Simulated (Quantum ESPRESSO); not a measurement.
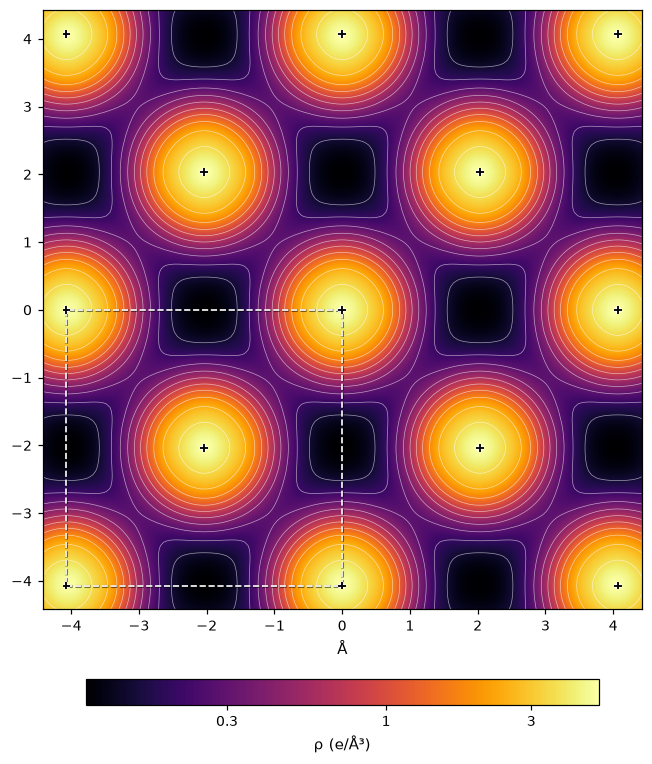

The valence pseudo-density on a plane through atoms (crosses mark nuclei in the plane).

Method: Kohn-Sham DFT of a periodic cell, PBEsol, GBRV 1.5 PBEsol (Quantum ESPRESSO 7.5).

Candidates:
A. Au, a = 4.07 Å, b = 4.07 Å, c = 4.07 Å, α = 90.00°, β = 90.00°, γ = 90.00°. Space group Fm-3m.
B. BN, a = 2.50 Å, b = 2.50 Å, c = 6.64 Å, α = 90.00°, β = 90.00°, γ = 120.00°. Space group P6₃/mmc; computed pressure about 3 GPa in this cell.
C. AlN, a = 4.37 Å, b = 4.37 Å, c = 4.37 Å, α = 90.00°, β = 90.00°, γ = 90.00°. Space group F-43m; a cell that goes back to a database of computed crystals (as listed there, or changed since), not necessarily the ambient phase.

> Which system is this?

Candidate A: Au on the (010) plane of the conventional cell, which holds Au. Au–Au (2.88 Å): the density is about 0.29 e/Å³ at the midpoint.

Time and hardware: 3 timed runs behind this (PBEsol single point) needed 6.6 to 13 s of wall time each, on 2 MPI ranks of various AMD EPYC, Arm Neoverse and Intel Xeon processors. The hosts were shared with other jobs.
